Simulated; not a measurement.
Geometry relaxation of AlGaAs2 (part 2 of 2)

Continued. System: AlGaAs2 (R3m, 4 atoms in the cell). Method: DFT PBEsol, scalar-relativistic, plane waves, PAW, PAW set soft_1, no spin polarisation; cutoff 420 eV, 9×9×9 k-mesh, Gaussian smearing of 0.02 eV. The structure derives from a Materials Project entry.

## Output, continued
```
--- Per-component energies (eV) ---
  E_band       = -606.545367
  E_kinetic    = 330.403729
  E_local      = -6408.277648  (includes V_loc(G=0)·N_el)
  E_nonlocal   = -865.800043
  E_hartree    = 3603.685097
  E_xc         = -240.153354
  E_vxc        = -232.840851  (∫ρ·V_xc dr)
  E_paw        = -6351.310117  (= ΣΔE_a)
  E_vpaw       = -637.400484  (= ΣTr[D̂ρ^β])
  E_aug_tail   = -0.000256  (compensation charges beyond the density's cutoff)
  E_ewald      = -3966.669867
  E_core_change = 2.814979  (= ΣΔE_core)
  E_smearing   = -0.000000  (= −TS)
  E_closure    = -0.000000  (closes the sum)
  Σ components = -13895.307480   (vs F -13895.307480, Δ=0.00e0)
--- Forces (eV/Å), atoms counted from 1 ---
  atom   1  Al     0.00000000     0.00000000    -0.00337538
  atom   2  Ga     0.00000000    -0.00000000     0.00303465
  atom   3  As     0.00000000     0.00000000    -0.00241308
  atom   4  As     0.00000000    -0.00000000     0.00275367
  max |Σ_I F_I| component: 1.38e-7 eV/Å
--- Stress (GPa, compression-positive) ---
       -0.021309       0.000000       0.000000
        0.000000      -0.021309      -0.000000
        0.000000      -0.000000      -0.006561
  P = ⅓ Tr σ = -0.0164 GPa (-0.164 kbar)
--- Band table (eV; the first three rows and the last of 85) ---
  k-point 0: bands = ["-28.0488", "-28.0488", "-28.0258", "-28.0246", "-28.0246", "-27.8951", "-27.8828", "-27.8828", "-27.8650", "-27.8650", "-7.7811", "-7.7302", "-7.7302", "-7.6655", "-7.6655", "-5.4649", "-3.8573", "0.7267", "5.8355", "5.8355", "6.8149", "6.8368", "6.8368", "7.6561", "8.6914", "10.8077", "10.8087", "10.8087"]
  k-point 1: bands = ["-28.0488", "-28.0486", "-28.0258", "-28.0246", "-28.0246", "-27.8950", "-27.8829", "-27.8828", "-27.8650", "-27.8649", "-7.7816", "-7.7338", "-7.7270", "-7.6672", "-7.6652", "-5.3424", "-3.7819", "0.8175", "4.9229", "5.5600", "5.6832", "6.5457", "6.6130", "8.7356", "9.4642", "10.5729", "11.1748", "11.2351"]
  k-point 2: bands = ["-28.0488", "-28.0482", "-28.0255", "-28.0247", "-28.0246", "-27.8948", "-27.8831", "-27.8829", "-27.8650", "-27.8645", "-7.7870", "-7.7380", "-7.7194", "-7.6712", "-7.6640", "-4.9897", "-3.5870", "1.0131", "3.6358", "3.9930", "5.3618", "5.9670", "6.0220", "9.3165", "9.8373", "10.4462", "12.0077", "12.1234"]
  k-point 84: bands = ["-28.0488", "-28.0486", "-28.0258", "-28.0246", "-28.0246", "-27.8950", "-27.8829", "-27.8829", "-27.8650", "-27.8649", "-7.7834", "-7.7331", "-7.7270", "-7.6671", "-7.6652", "-4.8745", "-4.5486", "2.6529", "3.3623", "5.1903", "5.7748", "5.8055", "6.3753", "9.2489", "9.8128", "10.7872", "11.5313", "11.5350"]
--- Relaxed structure (2 steps of the walk, 2 accepted, 1 SCFs on fresh bases) ---
  F+E_penalty+E_count = -13895.30748023 eV   max|allowed force component| = 3.375e-3 eV/Å   (the final SCF, on the basis selected at the relaxed cell)
  cell:  # Å, volume = 91.0673 Å³
    - [2.004359836003177, 1.1572176908526475, 6.543654699768886]
    - [-2.004359836003177, 1.1572176908526475, 6.543654699768886]
    - [-2.6422765921556597e-34, -2.314435381755279, 6.543654699760047]
  atoms:
    - { symbol: Al, position: [0.999764420368435, 0.999764420368435, 0.9997644203684347] }
    - { symbol: Ga, position: [0.5001299359790619, 0.5001299359790619, 0.5001299359790616] }
    - { symbol: As, position: [0.1249973755773455, 0.1249973755773455, 0.12499737557734547] }
    - { symbol: As, position: [0.6251092680751584, 0.6251092680751584, 0.6251092680751582] }
```

## Trajectory as extended XYZ (Å, eV, eV/Å), 3 frames, from step=1 to step=3
```
4
Lattice="2.0057 1.1580 6.5459 -2.0057 1.1580 6.5459 0.0000 -2.3159 6.5459" Properties=species:S:1:pos:R:3:forces:R:3 step=1 energy=-13895.30731 pressure_GPa=-0.13
Al    0.0000    0.0000   19.6329    0.0000   0.0000  -0.0115
Ga    0.0000    0.0000    9.8214    0.0000   0.0000   0.0056
As    0.0000    0.0000    2.4516    0.0000   0.0000   0.0380
As    0.0000    0.0000   12.2788    0.0000   0.0000  -0.0321
4
Lattice="2.0044 1.1572 6.5437 -2.0044 1.1572 6.5437 0.0000 -2.3144 6.5437" Properties=species:S:1:pos:R:3:forces:R:3 step=2 energy=-13895.30750 pressure_GPa=-0.02
Al    0.0000    0.0000   19.6263    0.0000   0.0000  -0.0033
Ga    0.0000    0.0000    9.8180    0.0000   0.0000   0.0030
As    0.0000    0.0000    2.4538    0.0000   0.0000  -0.0025
As    0.0000    0.0000   12.2715    0.0000   0.0000   0.0028
4
Lattice="2.0044 1.1572 6.5437 -2.0044 1.1572 6.5437 0.0000 -2.3144 6.5437" Properties=species:S:1:pos:R:3:forces:R:3 step=3 energy=-13895.30748 pressure_GPa=-0.02
Al    0.0000    0.0000   19.6263    0.0000   0.0000  -0.0034
Ga    0.0000    0.0000    9.8180    0.0000   0.0000   0.0030
As    0.0000    0.0000    2.4538    0.0000   0.0000  -0.0024
As    0.0000    0.0000   12.2715    0.0000   0.0000   0.0028
```

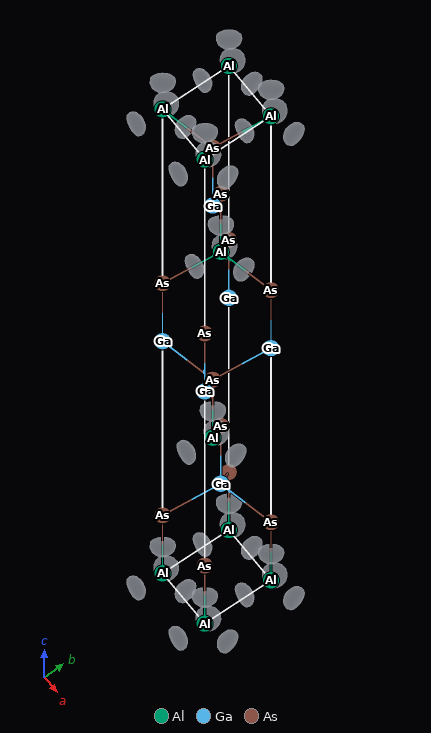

Figure 1. Isosurface of the electron localisation function at 0.85 (grey), seen at an oblique angle. Core shells and regions of very low density are left out. Sticks mark near contacts. The outline is the cell set on symmetry axes. The ELF exceeds this value in twelve regions between bonded Al–As atoms (shared pairs), counted in one cell of 12 atoms.  Values along some short contacts: Ga–As (2.45 Å): the ELF peaks at about 0.80 between the atoms (localised, shared-pair bonding). The plotted fields are those of the smooth pseudo-waves, so they aren't physical inside the PAW spheres.

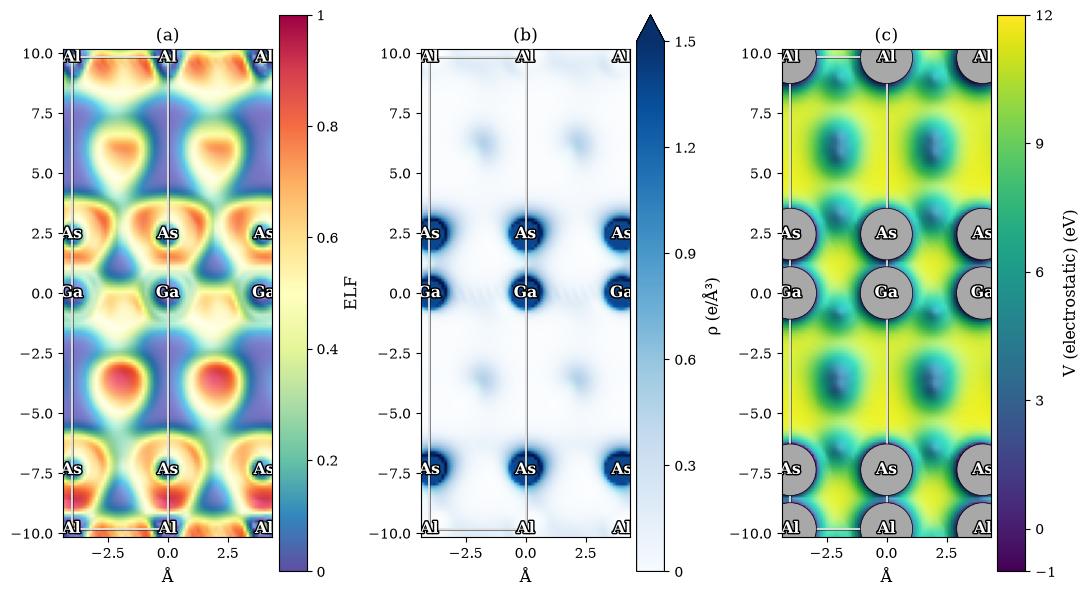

Figure 2. (a) electron localisation function; (b) valence pseudo-density; (c) electrostatic potential (local pseudopotential plus Hartree) felt by an electron on the (010) plane of the conventional cell. Grey discs, where drawn, cover atomic cores. Al–As (2.46 Å): ρ is about 0.48 e/Å³ halfway; the ELF peaks at about 0.90 between the atoms (localised, shared-pair bonding). Away from the nuclei the density in this plane falls to 0.02 e/Å³ at its lowest. Outside the cores the potential energy rises away from the atoms and is highest about 2.4 Å from the nearest atoms; outside the discs it spans about 11 eV, and its zero is arbitrary.

The run was set up as follows.

## Input file
```yaml
crystal:
  lattice:
    - [2.0056614335, 1.1579691685, 6.5458783057]
    - [-2.0056614335, 1.1579691685, 6.5458783057]
    - [0.0, -2.3159383371, 6.5458783057]
  atoms:
    - { symbol: Al, position: [0.99975888, 0.99975888, 0.99975888] }
    - { symbol: Ga, position: [0.50012895, 0.50012895, 0.50012895] }
    - { symbol: As, position: [0.12484424, 0.12484424, 0.12484424] }
    - { symbol: As, position: [0.62526893, 0.62526893, 0.62526893] }
basis:
  ecutwfc: 420
kpoints:
  mp_grid: { grid: [9, 9, 9] }
hamiltonian:
  xc: pbesol
  pseudopotentials: { kind: paw, paw: { folder: soft_1 } }
scf:
  occupations: { method: gaussian, width: 0.02 }
output:
  forces: true
  stress: true
  eigenvalues: true
  write_density: true
  write_potential: true
  elf: true
  volumetric_format: npy
relax:
  adjacent_minimum: "off"
  f_tol: 0.005
  max_steps: 80
  cell: { stress_tol: 0.05 }
```

Command:
```bash
dft run input.yaml --threads 1 --pin off --max-ram 2048MiB --backend cpu --events-out ev --progress --plain --runs-dir out
```

## Results in brief

| quantity | value |
| --- | --- |
| outcome | converged |
| space group (tolerance 0.01 Å) | R3m (160) |
| electrons treated | 46 |
| free energy | −13895.3075 eV |
| Fermi energy | 7.247 eV |
| gap on the k-point mesh | 0.82 eV |
| pressure | −0.02 GPa |
| final volume | 91.07 Å³ |
| largest force (length of the vector) at the end | 0.003 eV/Å |
| final cell | a = 6.941 Å, b = 6.941 Å, c = 6.941 Å, α = 33.57°, β = 33.57°, γ = 33.57° |
| hardware | 1 thread of Intel Xeon @ 2.50GHz (Skylake/Cascade Lake), 32 GiB of memory available, shared host |
| wall time | 1.9 min |
| peak memory | 0.54 GiB |

Warnings of the run: the PAW datasets were made with another functional.
